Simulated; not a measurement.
# Geometry relaxation of Ni₈H (part 3 of 3)

Continued. System: Ni₈H (slab, 9 atoms in the cell). Method: DFT PBE+D3(BJ), scalar-relativistic, plane waves, PAW, spin-polarised; cutoff 420 eV, 7×13×1 k-mesh, Gaussian smearing of 0.1 eV, collinear spins. The structure derives from an entry of the Crystallography Open Database. The input holds or restrains some coordinates.

Geometry of the input (Å; fractional positions):
```
4.9189  0.0000  0.0000
-1.2297  2.1299  0.0000
0.0000  0.0000  25.0244
Ni 0.3333  0.3333  0.3397
Ni 0.8333  0.3333  0.3397
Ni 0.6667  0.6667  0.4199
Ni 0.1667  0.6667  0.4199
Ni 0.0000  0.0000  0.5002
Ni 0.5000  0.0000  0.5002
Ni 0.3333  0.3333  0.5804
Ni 0.8333  0.3333  0.5804
H  0.3333  0.8333  0.6188
```

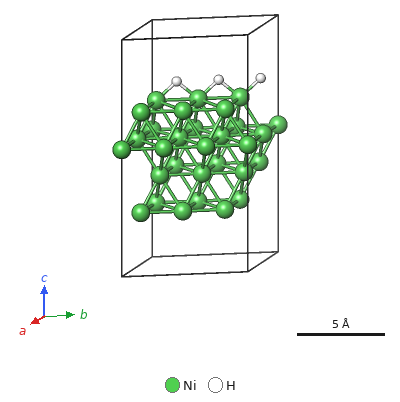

The geometry at step 6 of the log (ball-and-stick view of the 1 × 3 repeat of the cell, with the vacuum cut short, seen slightly off an axis).

Output, continued
```
  k-point 45 ↓: bands = ["-100.1445", "-100.1358", "-100.1304", "-100.1153", "-100.0949", "-99.9200", "-99.8628", "-99.8506", "-60.6331", "-60.6174", "-60.6053", "-60.5997", "-60.5840", "-60.5430", "-60.5238", "-60.4967", "-60.4902", "-60.4822", "-60.4670", "-60.4619", "-60.4537", "-60.4404", "-60.4301", "-60.3642", "-60.3245", "-60.3019", "-60.2867", "-60.2640", "-60.2399", "-60.1615", "-60.1536", "-60.1446", "-5.2188", "-4.4570", "-3.1133", "-2.8082", "-2.0111", "-1.5153", "-1.1597", "-0.7251", "-0.5588", "-0.2540", "0.0180", "0.1686", "0.2874", "0.3975", "0.4453", "0.5850", "0.7254", "0.8768", "0.9037", "1.0090", "1.0570", "1.1762", "1.2438", "1.3053", "1.3158", "1.4094", "1.4394", "1.5844", "1.6264", "1.7098", "1.7809", "1.8759", "2.0303", "2.1013", "2.1570", "2.2655", "2.3158", "2.4235", "2.5118", "2.5963", "2.7105", "2.7980", "2.8294", "2.8780", "2.9205", "3.5936", "4.0003", "5.2800", "5.8336", "8.0821", "8.5166", "8.7318", "9.5020", "9.9656", "10.5373", "11.1293", "11.3799", "11.4634", "11.8663", "12.0477"]
--- Relaxed structure (11 steps of the walk, 11 accepted, 0 SCFs on fresh bases) ---
  F+E_penalty+E_count = -46734.55497263 eV   max|allowed force component| = 1.931e-2 eV/Å
  atoms:
    - { symbol: Ni, position: [0.33333333330000003, 0.3333333333, 0.3396685506000001] }
    - { symbol: Ni, position: [0.8333333333000001, 0.33333333330000003, 0.3396685506000001] }
    - { symbol: Ni, position: [0.6666666667, 0.6666666667, 0.4199155129000001] }
    - { symbol: Ni, position: [0.16666666670000002, 0.6666666667, 0.4199155129000001] }
    - { symbol: Ni, position: [0.0003451999948702375, 0.0005878567323790462, 0.49970407354051743] }
    - { symbol: Ni, position: [0.5002662727534619, 0.0006915174757343642, 0.5004950628732575] }
    - { symbol: Ni, position: [0.3366537633693285, 0.33785116473090787, 0.5819302264246076] }
    - { symbol: Ni, position: [0.8327945319185444, 0.3338941852854288, 0.5805233746393003] }
    - { symbol: H, position: [0.17510325891671666, 0.6762818222324906, 0.6176432610490068] }
--- Löwdin populations: 9 sites ---
  site symbol       q [e]    m [muB]
     0     Ni     17.8053     0.6963
     1     Ni     17.8028     0.7109
     2     Ni     17.7618     0.7066
     3     Ni     17.7625     0.6982
     4     Ni     17.7597     0.7088
     5     Ni     17.7689     0.6222
     6     Ni     17.6960     0.3267
     7     Ni     17.7350     0.5101
     8      H      1.2097    -0.0055
  spilling = 0.011713 (of n_electrons = 145.000000)
```

Trajectory as extended XYZ (Å, eV, eV/Å), 11 frames, from step=1 to step=11
```
9
Lattice="4.9189 0.0000 0.0000 -1.2297 2.1299 0.0000 0.0000 0.0000 25.0244" Properties=species:S:1:pos:R:3:forces:R:3 step=1 energy=-46734.41891
Ni    1.2297    0.7100    8.5000    0.0067   0.0014   0.0188
Ni    3.6892    0.7100    8.5000   -0.0006  -0.0003   0.0044
Ni    2.4594    1.4200   10.5081   -0.0205  -0.0122  -0.1230
Ni    0.0000    1.4200   10.5081    0.0123   0.0075   0.0860
Ni    0.0000    0.0000   12.5163   -0.0688  -0.0432  -0.1412
Ni    2.4594    0.0000   12.5163    0.0735   0.0425  -0.1307
Ni    1.2297    0.7100   14.5244    0.0242   0.0206  -0.3225
Ni    3.6892    0.7100   14.5244   -0.0209  -0.0123  -0.0066
H     0.6149    1.7750   15.4844   -0.0058  -0.0040   0.6141
9
Lattice="4.9189 0.0000 0.0000 -1.2297 2.1299 0.0000 0.0000 0.0000 25.0244" Properties=species:S:1:pos:R:3:forces:R:3 step=2 energy=-46734.43999
Ni    1.2297    0.7100    8.5000    0.0075   0.0018   0.0183
Ni    3.6892    0.7100    8.5000   -0.0016  -0.0007   0.0048
Ni    2.4594    1.4200   10.5081   -0.0228  -0.0131  -0.1208
Ni    0.0000    1.4200   10.5081    0.0153   0.0094   0.0900
Ni   -0.0004   -0.0001   12.5154   -0.0386  -0.0253  -0.0842
Ni    2.4603    0.0008   12.5175    0.0400   0.0234  -0.0608
Ni    1.2300    0.7110   14.5408    0.0211   0.0173  -0.1560
Ni    3.6889    0.7104   14.5271   -0.0133  -0.0076  -0.0119
H     0.6131    1.7748   15.5377   -0.0076  -0.0051   0.3209
9
Lattice="4.9189 0.0000 0.0000 -1.2297 2.1299 0.0000 0.0000 0.0000 25.0244" Properties=species:S:1:pos:R:3:forces:R:3 step=3 energy=-46734.44873
Ni    1.2297    0.7100    8.5000    0.0087   0.0025   0.0176
Ni    3.6892    0.7100    8.5000   -0.0030  -0.0014   0.0048
Ni    2.4594    1.4200   10.5081   -0.0282  -0.0153  -0.1150
Ni    0.0000    1.4200   10.5081    0.0219   0.0134   0.0929
Ni   -0.0007   -0.0001   12.5133   -0.0011  -0.0021  -0.0115
Ni    2.4614    0.0020   12.5203   -0.0004  -0.0001   0.0083
Ni    1.2312    0.7135   14.5625    0.0114   0.0085   0.0228
Ni    3.6892    0.7118   14.5287    0.0022   0.0017  -0.0111
H     0.6073    1.7731   15.6024   -0.0116  -0.0072  -0.0084
9
Lattice="4.9189 0.0000 0.0000 -1.2297 2.1299 0.0000 0.0000 0.0000 25.0244" Properties=species:S:1:pos:R:3:forces:R:3 step=4 energy=-46734.44873
Ni    1.2297    0.7100    8.5000    0.0087   0.0025   0.0176
Ni    3.6892    0.7100    8.5000   -0.0030  -0.0014   0.0047
Ni    2.4594    1.4200   10.5081   -0.0281  -0.0153  -0.1150
Ni    0.0000    1.4200   10.5081    0.0219   0.0134   0.0928
Ni   -0.0007   -0.0001   12.5133   -0.0012  -0.0021  -0.0115
Ni    2.4614    0.0020   12.5203   -0.0004   0.0000   0.0083
Ni    1.2312    0.7135   14.5625    0.0114   0.0085   0.0228
Ni    3.6892    0.7118   14.5287    0.0022   0.0017  -0.0113
H     0.6073    1.7731   15.6024   -0.0116  -0.0072  -0.0084
9
Lattice="4.9189 0.0000 0.0000 -1.2297 2.1299 0.0000 0.0000 0.0000 25.0244" Properties=species:S:1:pos:R:3:forces:R:3 step=5 energy=-46734.44889
Ni    1.2297    0.7100    8.5000    0.0090   0.0026   0.0177
Ni    3.6892    0.7100    8.5000   -0.0032  -0.0015   0.0047
Ni    2.4594    1.4200   10.5081   -0.0297  -0.0160  -0.1134
Ni    0.0000    1.4200   10.5081    0.0239   0.0146   0.0911
Ni   -0.0004    0.0001   12.5125    0.0010  -0.0002  -0.0046
Ni    2.4615    0.0022   12.5211   -0.0017  -0.0009   0.0074
Ni    1.2318    0.7143   14.5646    0.0122   0.0080   0.0100
Ni    3.6900    0.7126   14.5276    0.0042   0.0028  -0.0067
H     0.6019    1.7703   15.6040   -0.0157  -0.0093  -0.0061
9
Lattice="4.9189 0.0000 0.0000 -1.2297 2.1299 0.0000 0.0000 0.0000 25.0244" Properties=species:S:1:pos:R:3:forces:R:3 step=6 energy=-46734.45731
Ni    1.2297    0.7100    8.5000    0.0145   0.0063   0.0185
Ni    3.6892    0.7100    8.5000   -0.0090  -0.0046   0.0030
Ni    2.4594    1.4200   10.5081   -0.0647  -0.0316  -0.0700
Ni    0.0000    1.4200   10.5081    0.0771   0.0452   0.0342
Ni    0.0075    0.0051   12.4923    0.0335   0.0352   0.1344
Ni    2.4645    0.0074   12.5412   -0.0335  -0.0220  -0.0216
Ni    1.2487    0.7358   14.6139    0.0475   0.0045  -0.1715
Ni    3.7116    0.7342   14.5005    0.0486   0.0267   0.1485
H     0.4312    1.6817   15.6368   -0.1140  -0.0598  -0.0755
9
Lattice="4.9189 0.0000 0.0000 -1.2297 2.1299 0.0000 0.0000 0.0000 25.0244" Properties=species:S:1:pos:R:3:forces:R:3 step=7 energy=-46734.47920
Ni    1.2297    0.7100    8.5000    0.0161   0.0077   0.0190
Ni    3.6892    0.7100    8.5000   -0.0120  -0.0061   0.0025
Ni    2.4594    1.4200   10.5081   -0.0831  -0.0390  -0.0197
Ni    0.0000    1.4200   10.5081    0.1123   0.0658  -0.0194
Ni    0.0148    0.0099   12.4795    0.0344   0.0482   0.1928
Ni    2.4676    0.0117   12.5563   -0.0504  -0.0341  -0.0671
Ni    1.2638    0.7527   14.6435    0.0613  -0.0020  -0.2064
Ni    3.7305    0.7518   14.4829    0.0618   0.0324   0.3108
H     0.2591    1.5893   15.6266   -0.1402  -0.0727  -0.2119
9
Lattice="4.9189 0.0000 0.0000 -1.2297 2.1299 0.0000 0.0000 0.0000 25.0244" Properties=species:S:1:pos:R:3:forces:R:3 step=8 energy=-46734.53335
Ni    1.2297    0.7100    8.5000    0.0127   0.0057   0.0203
Ni    3.6892    0.7100    8.5000   -0.0094  -0.0046   0.0035
Ni    2.4594    1.4200   10.5081   -0.0569  -0.0243   0.0103
Ni    0.0000    1.4200   10.5081    0.0876   0.0536  -0.0059
Ni    0.0151    0.0113   12.4898    0.0171   0.0278   0.1209
Ni    2.4694    0.0123   12.5502   -0.0251  -0.0182  -0.0617
Ni    1.2670    0.7505   14.6169    0.0482   0.0045  -0.1090
Ni    3.7281    0.7489   14.5031    0.0068  -0.0018   0.2215
H     0.1088    1.4994   15.5453   -0.0810  -0.0427  -0.1990
9
Lattice="4.9189 0.0000 0.0000 -1.2297 2.1299 0.0000 0.0000 0.0000 25.0244" Properties=species:S:1:pos:R:3:forces:R:3 step=9 energy=-46734.55011
Ni    1.2297    0.7100    8.5000    0.0050   0.0011   0.0185
Ni    3.6892    0.7100    8.5000   -0.0029  -0.0011   0.0031
Ni    2.4594    1.4200   10.5081   -0.0145  -0.0067  -0.0573
Ni    0.0000    1.4200   10.5081    0.0192   0.0110  -0.0039
Ni    0.0022    0.0021   12.5059   -0.0014  -0.0005  -0.0051
Ni    2.4645    0.0042   12.5178    0.0011   0.0007  -0.0001
Ni    1.2523    0.7266   14.5418   -0.0065   0.0002   0.0633
Ni    3.6917    0.7157   14.5387   -0.0895  -0.0556  -0.1361
H     0.0111    1.4297   15.4152    0.0894   0.0507   0.1181
9
Lattice="4.9189 0.0000 0.0000 -1.2297 2.1299 0.0000 0.0000 0.0000 25.0244" Properties=species:S:1:pos:R:3:forces:R:3 step=10 energy=-46734.55497
Ni    1.2297    0.7100    8.5000    0.0069   0.0020   0.0201
Ni    3.6892    0.7100    8.5000   -0.0047  -0.0021   0.0034
Ni    2.4594    1.4200   10.5081   -0.0267  -0.0138  -0.0387
Ni    0.0000    1.4200   10.5081    0.0248   0.0143   0.0056
Ni    0.0010    0.0013   12.5048   -0.0075  -0.0052  -0.0019
Ni    2.4599    0.0015   12.5246    0.0012   0.0011   0.0014
Ni    1.2405    0.7196   14.5625    0.0193   0.0132   0.0098
Ni    3.6858    0.7112   14.5272   -0.0104  -0.0061   0.0094
H     0.0297    1.4404   15.4561   -0.0030  -0.0035  -0.0089
9
Lattice="4.9189 0.0000 0.0000 -1.2297 2.1299 0.0000 0.0000 0.0000 25.0244" Properties=species:S:1:pos:R:3:forces:R:3 step=11 energy=-46734.55497
Ni    1.2297    0.7100    8.5000    0.0069   0.0020   0.0200
Ni    3.6892    0.7100    8.5000   -0.0047  -0.0021   0.0033
Ni    2.4594    1.4200   10.5081   -0.0267  -0.0138  -0.0386
Ni    0.0000    1.4200   10.5081    0.0248   0.0143   0.0057
Ni    0.0010    0.0013   12.5048   -0.0075  -0.0052  -0.0019
Ni    2.4599    0.0015   12.5246    0.0012   0.0011   0.0013
Ni    1.2405    0.7196   14.5625    0.0193   0.0132   0.0098
Ni    3.6858    0.7112   14.5272   -0.0104  -0.0060   0.0094
H     0.0297    1.4404   15.4561   -0.0030  -0.0035  -0.0089
```

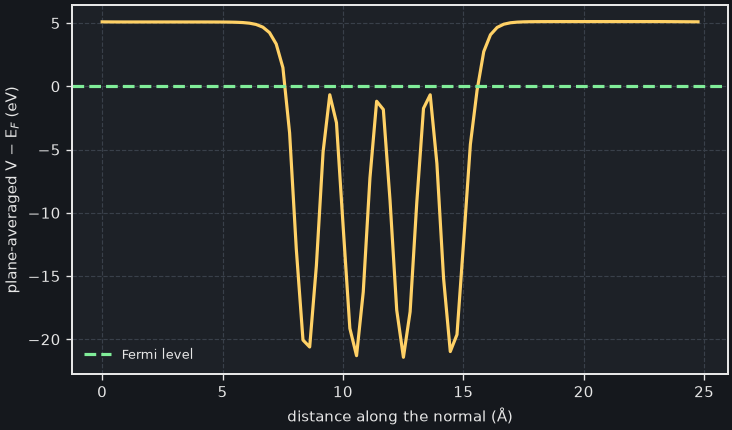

Plane average of the electrostatic potential energy of an electron across the cell, from the Fermi level. The vacuum level lies 5.12 eV above the Fermi level on the upper side and 5.09 eV on the lower.

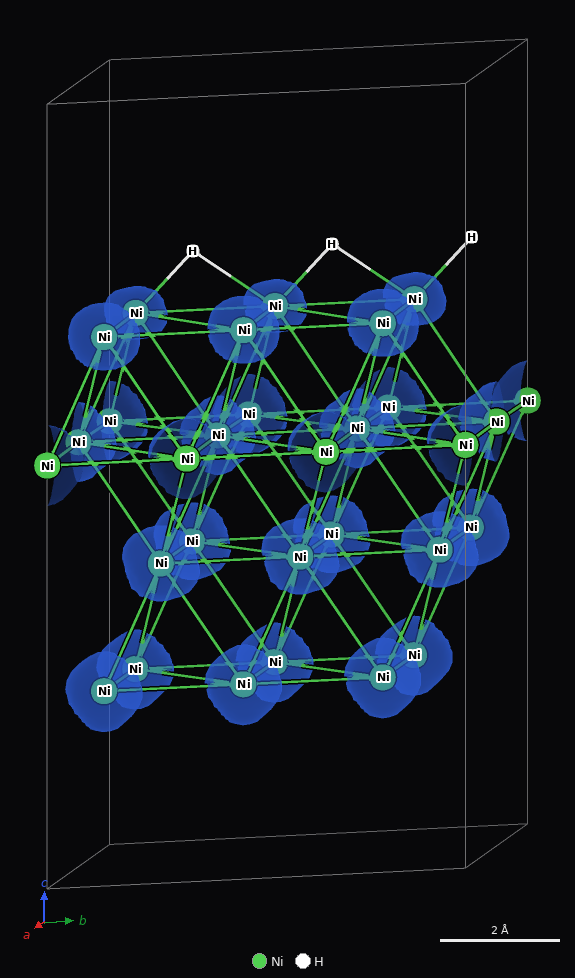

Isosurfaces of the spin density (up minus down) at +0.15 (blue) and −0.15 e/Å³ (red), seen slightly off an axis. Sticks mark near contacts. The cell of the calculation (9 atoms) carries 4.8 μB net. Only one sign reaches the isovalue. In a PAW calculation such maps are meaningful between the atoms, not at the nuclei.

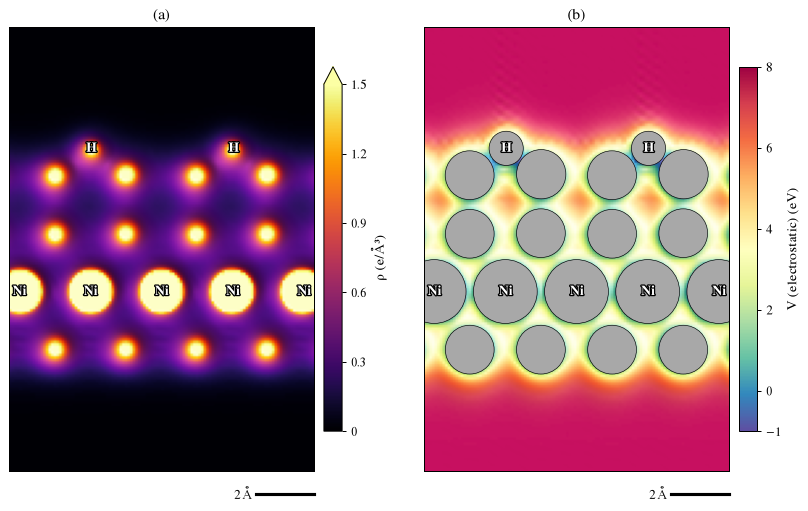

(a) valence pseudo-density; (b) electrostatic potential energy of an electron on the (010) plane of the calculation cell, a cut from vacuum to vacuum. Grey discs, where drawn, cover atomic cores. The section cuts through Ni and H sites. Ni–Ni (2.46 Å): ρ is about 0.35 e/Å³ halfway. The density dies away to nearly zero in the vacuum.

Key numbers

| quantity | value |
| --- | --- |
| outcome | converged under the restraints of the input |
| electrons treated | 145 |
| free energy | −46734.5550 eV |
| work function, top face | 5.12 eV |
| work function, bottom face | 5.09 eV |
| Fermi energy | 2.735 eV |
| gap on the k-point mesh | none (metallic) |
| net moment of the cell | 4.75 μB |
| integrated absolute moment | 5.45 μB |
| final volume | 262.18 Å³ |
| work function (upper face) | 5.12 eV |
| largest force (length of the vector) at the end, held atoms and coordinates included | 0.049 eV/Å |
| wall time | 32 min (CPU time 2.1 h) |
| peak memory | 2.1 GiB |

Notes

Warnings of the run: the k-point mesh lowers the symmetry that the run can use; the exchange-correlation potential is rough where the density is thin.
